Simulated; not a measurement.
Run report: MgF2, field-gradient calculation

MgF2 (6 atoms in the cell), computed with DFT, r2SCAN, plane-wave PAW, default files, scalar-relativistic, no spin polarisation.

The structure derives from an entry of the Crystallography Open Database. It belongs to a series of runs on one base structure; here: functional r2SCAN. Figures and captions count atoms from 1; the log counts them from 0 in places.

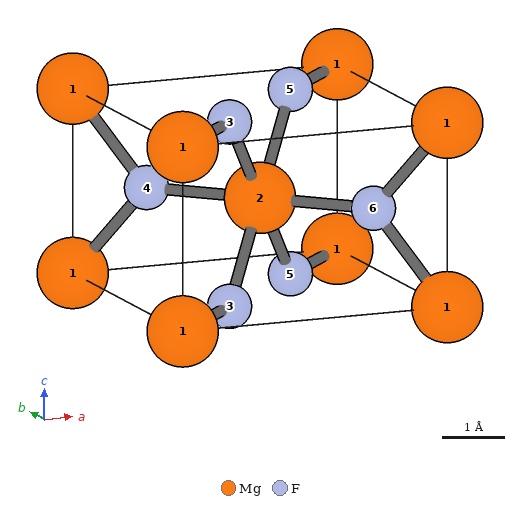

*The input geometry (ball-and-stick view of the cell of the calculation, seen slightly off an axis; atoms are numbered from 1 in the order of the input).*

**The input**
```yaml
crystal:
  lattice:
    - [4.625, 0.0, 0.0]
    - [0.0, 4.625, 0.0]
    - [0.0, 0.0, 3.052]
  atoms:
    - { symbol: Mg, position: [0.0, 0.0, 0.0] }
    - { symbol: Mg, position: [0.5, 0.5, 0.5] }
    - { symbol: F, position: [0.303, 0.303, 0.0] }
    - { symbol: F, position: [0.197, 0.803, 0.5] }
    - { symbol: F, position: [0.697, 0.697, 0.0] }
    - { symbol: F, position: [0.803, 0.197, 0.5] }
kpoints:
  mp_grid: { grid: [7, 7, 11] }
scf:
  occupations: { method: fermi_dirac, width: 0.01 }
hamiltonian:
  xc: r2scan
  pseudopotentials: { kind: paw }
output:
  forces: true
  stress: true
  populations: true
  efg: { quadrupole_moments_barn: { Mg: 0.1994 }, contact_densities: true }
  write_density: true
  write_potential: true
  elf: true
  volumetric_format: npy
```

Machine: 1 thread of Arm Neoverse V2, 24 GiB of memory available, shared host.

Command:
```bash
dft run input.yaml --threads 1 --pin off --max-ram 3072MiB --backend cpu --events-out ev --progress --plain --runs-dir out
```

**What the program printed**
```
Engine: dft, aarch64-unknown-linux-gnu
Pseudopotentials: kind: paw
Pseudopotential: Mg, paw, valence charge 10, recommended cutoff 500 eV (meta_gga), Mg.paw
Pseudopotential: F, paw, valence charge 7, recommended cutoff 500 eV (meta_gga), F.paw
Functional definition: r2SCAN
  parameter k0 = 0.174
  parameter k1 = 0.065
  parameter a1 = 4.9479
  exchange = r2scan_x(k0 = k0, k1 = k1, a1 = a1)
  correlation = r2scan_c
Crystal: 6 atoms, lattice volume = 65.284 Å³
Basis set: ecut = 500 eV, 1679 PW (Γ), exchange–correlation on 144×144×96 points (64 copies of the dense FFT grid, shifted against one another)
Bands: 30, of which v1, the nominal top of the filled ones, is band 24 counted from 1 (23 counted from 0)
Symmetry: 16 space group operations
Space group: P42/mnm (ITA 136), of the structure as read, at distance tolerance 4.0e-5 Å
k-points: 60 of 539
Non-local potential: Mg, projectors of the file, l = 0: 3, l = 1: 2, l = 2: 1
Non-local potential: F, projectors of the file, l = 0: 2, l = 1: 2, l = 2: 1
PAW form: soft (Blöchl's): semilocal exchange-correlation on the pseudo side does not see the compensation charge
PAW frozen core: Mg, regenerated for the run's functional (the file was generated under x = pbe(κ = 0.804, μ = 0.2195149727645171), c = pbe(β = 0.06672455060314922))
PAW frozen core: F, regenerated for the run's functional (the file was generated under x = pbe(κ = 0.804, μ = 0.2195149727645171), c = pbe(β = 0.06672455060314922))
PAW one-centre angular grid: Mg, 302 points (default); XC on 224 Gauss nodes
PAW one-centre angular grid: F, 302 points (default); XC on 160 Gauss nodes
Initial density: superposition of atomic densities (neutral atoms: chi_scale 0, normalization atom), corrected by the library's trained network
Initial wavefunctions: pseudopotential atomic-orbital guess
Functional: x = r2scan, c = r2scan; τ floored in thin density (d = 2e-4 eV/Å³)
SCF iter   1: F=—  HF=-7103.123136 eV  |F-HF|=—  |Δ(HF+E_count)|=         —  Δρ=8.86e-3  dr2=3.26e-2  dr2_τ=1.43e-1  ethr=1.77e-3  ⟨swp⟩=6.1  Hψ=8517  notcnv=0
preconditioner: auto → Resta (q_TF=auto, 2.592 Å⁻¹)  ε∞=2.5  [insulator: Δε(μ)=8.206 eV  Ē_g=21.298 eV  σ=0.010 eV  W_gap=1.00  n_scr=18 (ndim 8)  ℏωp=26.0 eV  f_vac=0.092  D(μ)=0.00/eV (n_scr^D=0)  ε∞_Penn≈2.5]
SCF iter   2: F=—  HF=-7103.246486 eV  |F-HF|=—  |Δ(HF+E_count)|=   1.23e-1  Δρ=4.04e-3  dr2=4.41e-3  dr2_τ=8.40e-4  ethr=6.80e-5  ⟨swp⟩=3.0  Hψ=4122  notcnv=0  defer=99
SCF iter   3: F=—  HF=-7103.246711 eV  |F-HF|=—  |Δ(HF+E_count)|=   2.26e-4  Δρ=1.18e-3  dr2=5.86e-4  dr2_τ=7.28e-5  ethr=9.19e-6  ⟨swp⟩=3.0  Hψ=2564  notcnv=0  defer=99
SCF iter   4: F=—  HF=-7103.246653 eV  |F-HF|=—  |Δ(HF+E_count)|=   5.86e-5  Δρ=3.22e-4  dr2=2.41e-5  dr2_τ=5.09e-6  ethr=1.22e-6  ⟨swp⟩=2.1  Hψ=2740  notcnv=0  defer=99
SCF iter   5: F=—  HF=-7103.246651 eV  |F-HF|=—  |Δ(HF+E_count)|=   1.85e-6  Δρ=5.37e-5  dr2=8.49e-7  dr2_τ=3.28e-7  ethr=5.03e-8  ⟨swp⟩=2.0  Hψ=2544  notcnv=0  defer=99
SCF iter   6: F=-7103.246652 eV  HF=-7103.246652 eV  |F-HF|=1.68e-8  |Δ(HF+E_count)|=   9.09e-7  Δρ=7.22e-6  dr2=9.48e-9  dr2_τ=5.21e-9  ethr=2.08e-10  ⟨swp⟩=13.8  Hψ=13623  notcnv=0
SCF 1 converged in 6 iterations: F = -7103.246652 eV  dr2 = 9.48e-9
  greatest PAW one-centre occupation: 1.000 electrons in one spin orbital (limit 2), on the Mg atom at site 1 (counted from 0), in its partial waves of l = 0
SCF converged after 6 iterations
Free energy (F): -7103.246652 eV
Harris-Foulkes:  -7103.246652 eV  (|F-HF|=1.68e-8)
Internal energy: -7103.246652 eV  (E = F + TS)
E sigma→0 (E₀):  -7103.246652 eV
Fermi energy:    5.799439 eV
--- Per-component energies (eV) ---
  E_band       = -877.345726
  E_kinetic    = 992.583953
  E_local      = -5317.292039  (includes V_loc(G=0)·N_el)
  E_nonlocal   = 481.986993
  E_hartree    = 1920.204118
  E_xc         = -375.286923
  E_vxc        = -549.794861  (∫ρ·V_xc dr)
  E_paw        = -1405.704201  (= ΣΔE_a)
  E_vpaw       = -365.281492  (= ΣTr[D̂ρ^β])
  E_aug_tail   = 0.004252  (compensation charges beyond the density's cutoff)
  E_vtau       = 40.040197  (kinetic-family band-sum trace: ∫τ·v_τ [+ j·A + Jᵃ·Aᵃ] dr)
  E_ewald      = -3399.564823
  E_core_change = -0.177982  (= ΣΔE_core)
  E_smearing   = -0.000000  (= −TS)
  E_closure    = -0.000000  (closes the sum)
  Σ components = -7103.246652   (vs F -7103.246652, Δ=0.00e0)
--- Forces (eV/Å), atoms counted from 1 ---
  atom   1  Mg     0.00000000    -0.00000000     0.00000000
  atom   2  Mg     0.00000000     0.00000000     0.00000000
  atom   3  F      0.00248482     0.00248482     0.00000000
  atom   4  F     -0.00248482     0.00248482     0.00000000
  atom   5  F     -0.00248482    -0.00248482     0.00000000
  atom   6  F      0.00248482    -0.00248482     0.00000000
  max |Σ_I F_I| component: 8.67e-19 eV/Å
--- Stress (GPa, compression-positive) ---
       -0.280912       0.000000       0.000000
        0.000000      -0.280912       0.000000
        0.000000       0.000000      -0.491949
  P = ⅓ Tr σ = -0.3513 GPa (-3.513 kbar)
--- PAW observables at the nuclei: V_zz in 10²¹ V/m², potentials from the cell's mean, atoms counted from 1 ---
  atom   1  Mg V_zz =    +0.709567   η = 0.2160   by run symmetry: allowed   C_q = +3.4212 MHz
            electrostatic potential = -1101.234335 V   contact ρ = 7780.993816 e/Å³
  atom   2  Mg V_zz =    +0.709567   η = 0.2160   by run symmetry: allowed   C_q = +3.4212 MHz
            electrostatic potential = -1101.234335 V   contact ρ = 7780.993816 e/Å³
  atom   3  F  V_zz =    -4.732950   η = 0.3056   by run symmetry: allowed
            electrostatic potential = -736.297027 V   contact ρ = 3118.488859 e/Å³
  atom   4  F  V_zz =    -4.732950   η = 0.3056   by run symmetry: allowed
            electrostatic potential = -736.297027 V   contact ρ = 3118.488859 e/Å³
  atom   5  F  V_zz =    -4.732950   η = 0.3056   by run symmetry: allowed
            electrostatic potential = -736.297027 V   contact ρ = 3118.488859 e/Å³
  atom   6  F  V_zz =    -4.732950   η = 0.3056   by run symmetry: allowed
            electrostatic potential = -736.297027 V   contact ρ = 3118.488859 e/Å³
--- Band table (eV; the first three rows and the last of 60) ---
  k-point 0: bands = ["-71.4423", "-71.4414", "-36.5787", "-36.5787", "-36.5491", "-36.5491", "-36.5451", "-36.5414", "-20.0750", "-19.2676", "-19.2676", "-19.2106", "-2.2379", "-0.7220", "-0.2911", "-0.2911", "-0.1121", "-0.0819", "0.5582", "0.5582", "1.0643", "1.4618", "1.4618", "1.7762", "9.8220", "15.0687", "15.0687", "16.6075", "17.1953", "18.9189"]
  k-point 1: bands = ["-71.4421", "-71.4412", "-36.5776", "-36.5776", "-36.5490", "-36.5490", "-36.5486", "-36.5451", "-20.0447", "-19.2633", "-19.2633", "-19.2134", "-2.1857", "-0.6660", "-0.2650", "-0.2650", "-0.1915", "-0.1100", "0.4853", "0.4853", "0.9095", "1.4339", "1.4339", "1.7359", "10.0735", "15.2635", "15.2635", "16.7292", "17.2114", "18.8890"]
  k-point 2: bands = ["-71.4416", "-71.4408", "-36.5747", "-36.5747", "-36.5581", "-36.5550", "-36.5489", "-36.5489", "-19.9586", "-19.2518", "-19.2518", "-19.2254", "-2.0365", "-0.5030", "-0.3906", "-0.2014", "-0.2004", "-0.2004", "0.3078", "0.3078", "0.5205", "1.3520", "1.3520", "1.6144", "10.7581", "15.7965", "15.7965", "16.9378", "17.2668", "18.8238"]
  k-point 59: bands = ["-71.4398", "-71.4398", "-36.5879", "-36.5876", "-36.5645", "-36.5644", "-36.5497", "-36.5494", "-19.4280", "-19.4186", "-19.2591", "-19.2535", "-1.8970", "-1.8670", "-1.1852", "-1.1800", "0.1161", "0.3092", "0.4019", "0.5546", "1.1218", "1.1417", "1.2726", "1.2838", "15.6597", "16.0594", "16.2638", "16.5569", "17.5696", "17.6463"]
--- Löwdin populations: 6 sites ---
  site symbol       q [e]
     0     Mg      8.3237
     1     Mg      8.3237
     2      F      7.7921
     3      F      7.7921
     4      F      7.7921
     5      F      7.7921
  spilling = 0.003839 (of n_electrons = 48.000000)
```

**File populations.tsv**
```
# site	symbol	l	j	q
# orbitals = lowdin
# n_electrons = 48.000000
# spilling = 0.003839
0	Mg	0_2S	-	1.997948
0	Mg	0_3S	-	0.326099
0	Mg	1_2P	-	5.999702
1	Mg	0_2S	-	1.997948
1	Mg	0_3S	-	0.326099
1	Mg	1_2P	-	5.999702
2	F	0_2S	-	1.926171
2	F	1_2P	-	5.865885
3	F	0_2S	-	1.926171
3	F	1_2P	-	5.865885
4	F	0_2S	-	1.926171
4	F	1_2P	-	5.865885
5	F	0_2S	-	1.926171
5	F	1_2P	-	5.865885
```

**File rho_z.tsv**
```
# z_ang	rho[e/angstrom^3]
# format = dft-planar-average/11
# lattice	4.625000000	0.000000000	0.000000000
# lattice	0.000000000	4.625000000	0.000000000
# lattice	0.000000000	0.000000000	3.052000000
# sites	6
# site	12	0.000000000	0.000000000	0.000000000
# site	12	2.312500000	2.312500000	1.526000000
# site	9	1.401375000	1.401375000	0.000000000
# site	9	0.911125000	3.713875000	1.526000000
# site	9	3.223625000	3.223625000	0.000000000
# site	9	3.713875000	0.911125000	1.526000000
0.000000	1.457577e0
0.127167	1.323350e0
0.254333	9.947592e-1
0.381500	6.351124e-1
0.508667	3.760743e-1
0.635833	2.472780e-1
0.763000	2.122379e-1
0.890167	2.472780e-1
1.017333	3.760743e-1
1.144500	6.351124e-1
1.271667	9.947592e-1
1.398833	1.323350e0
1.526000	1.457577e0
1.653167	1.323350e0
1.780333	9.947592e-1
1.907500	6.351124e-1
2.034667	3.760743e-1
2.161833	2.472780e-1
2.289000	2.122379e-1
2.416167	2.472780e-1
2.543333	3.760743e-1
2.670500	6.351124e-1
2.797667	9.947592e-1
2.924833	1.323350e0
```

**File v_z.tsv**
```
# z_ang	v_es[eV]	v_tot[eV]
# format = dft-planar-average/11
# xc	r2scan
# density_cutoff_ev	2000
# datasets	Mg=:simpson_from_first_knot:soft:shift=0	F=:simpson_from_first_knot:soft:shift=0
# lattice	4.625000000	0.000000000	0.000000000
# lattice	0.000000000	4.625000000	0.000000000
# lattice	0.000000000	0.000000000	3.052000000
# sites	6
# site	12	0.000000000	0.000000000	0.000000000
# site	12	2.312500000	2.312500000	1.526000000
# site	9	1.401375000	1.401375000	0.000000000
# site	9	0.911125000	3.713875000	1.526000000
# site	9	3.223625000	3.223625000	0.000000000
# site	9	3.713875000	0.911125000	1.526000000
0.000000	-1.371832e0	-1.243691e1
0.127167	-9.344386e-1	-1.191469e1
0.254333	3.557965e-1	-1.023679e1
0.381500	2.243971e0	-7.660803e0
0.508667	4.298125e0	-4.915855e0
0.635833	6.025154e0	-2.707439e0
0.763000	6.739231e0	-1.817783e0
0.890167	6.025154e0	-2.707439e0
1.017333	4.298125e0	-4.915855e0
1.144500	2.243971e0	-7.660803e0
1.271667	3.557965e-1	-1.023679e1
1.398833	-9.344386e-1	-1.191469e1
1.526000	-1.371832e0	-1.243691e1
1.653167	-9.344386e-1	-1.191469e1
1.780333	3.557965e-1	-1.023679e1
1.907500	2.243971e0	-7.660803e0
2.034667	4.298125e0	-4.915855e0
2.161833	6.025154e0	-2.707439e0
2.289000	6.739231e0	-1.817783e0
2.416167	6.025154e0	-2.707439e0
2.543333	4.298125e0	-4.915855e0
2.670500	2.243971e0	-7.660803e0
2.797667	3.557965e-1	-1.023679e1
2.924833	-9.344386e-1	-1.191469e1
```

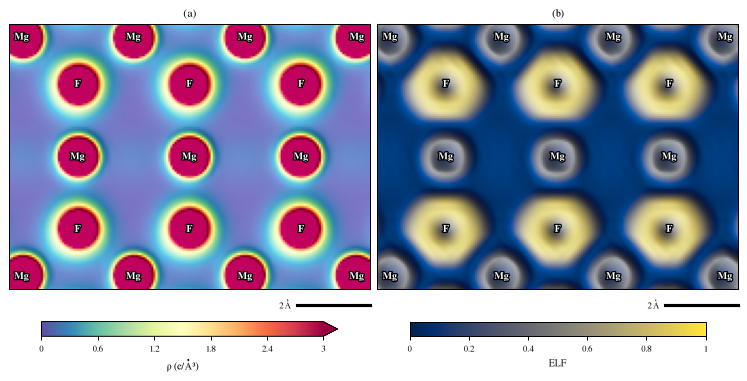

*(a) valence charge density (pseudo); (b) electron localisation function on the (11̄0) plane of the conventional cell.*

Atoms in the plane: Mg and F. Mg–F (1.98 Å): ρ is about 0.35 e/Å³ halfway; the ELF is about 0.20 at the midpoint, which marks two separate closed shells. Away from the nuclei the density in this plane falls to 0.03 e/Å³ at its lowest. Core electrons are frozen (PAW), so the fields are smoothed inside the atomic spheres.

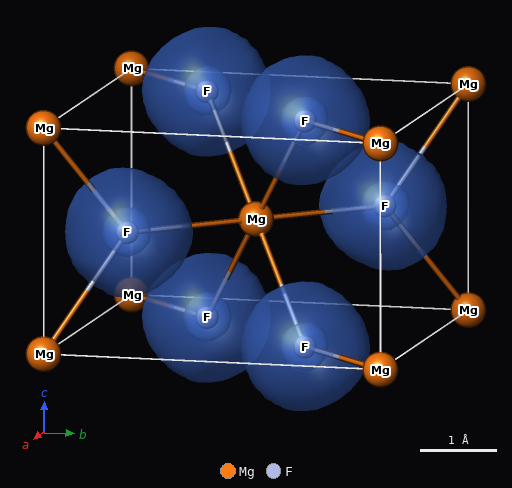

*Isosurface of the ELF at 0.7 (blue), seen slightly off an axis. Only the valence region is drawn (cores and ρ < 0.01 e/Å³ removed). Sticks mark near contacts. The outline is the cell set on symmetry axes.*

Values along the shortest contacts: Mg–F (1.98 Å): the ELF is about 0.20 at the midpoint (two separate closed shells).

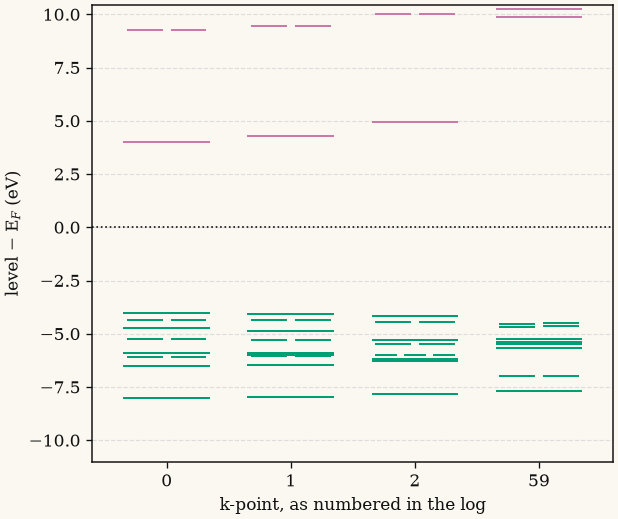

*Kohn–Sham levels near the Fermi level (dotted) at the few k-points that the log prints; levels within 0.02 eV of each other stand side by side.*

Among these points the highest filled and lowest empty levels are 8.05 eV apart, which is the gap on the mesh.

**Summary**

```json
{"quantity": "outcome", "value": "converged"}
{"quantity": "space group (tolerance 0.01 Å)", "value": "P4₂/mnm (136)"}
{"quantity": "electrons treated", "value": "48"}
{"quantity": "free energy", "value": "−7103.2467 eV"}
{"quantity": "Fermi energy", "value": "5.799 eV"}
{"quantity": "gap on the k-point mesh", "value": "8.05 eV"}
{"quantity": "pressure", "value": "−0.35 GPa"}
{"quantity": "field gradient V_zz (10²¹ V/m²)", "value": "Mg 0.71, Mg 0.71, F −4.73, F −4.73, F −4.73, F −4.73"}
{"quantity": "largest force (length of the vector)", "value": "0.004 eV/Å"}
{"quantity": "wall time", "value": "19 s"}
{"quantity": "peak memory", "value": "0.51 GiB"}
```
